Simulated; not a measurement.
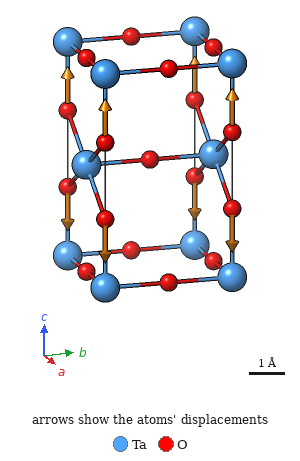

One vibrational mode of crystalline Ta₂O₅ at the zone centre. Displacements are drawn as orange arrows; their common scale and sign are arbitrary. Style: ball-and-stick. Shown: the cell of the calculation, slightly off an axis.

The calculation used DFT PBEsol, scalar-relativistic, plane waves, PAW. Settings: plane-wave cutoff 420 eV; k-point mesh 10 × 10 × 6; occupations gaussian; smearing width 0.03 eV; no spin polarisation.

Frequencies are those without the non-analytic (LO–TO) term.

Give the symmetry, activity and frequency of this mode.

Answer. This is the A_g mode at 23.1 THz, optical level 17 of 18, counted from below (4 lower levels are imaginary, so the structure is unstable), Raman-active by symmetry. The Ta (1d) and Ta (1a) and O (1h) and O (1e) and O (1b) atoms stay at rest; all motion is along c; atoms of one kind move against one another, with no net shift of their sublattice.

Cost: the PBEsol phonon run behind this needed 7.4 min on 2 threads of Intel Xeon Platinum 8259CL (Skylake/Cascade Lake), with a peak memory of 1.1 GiB. The host was shared, so the time is rough. The program was a development build.
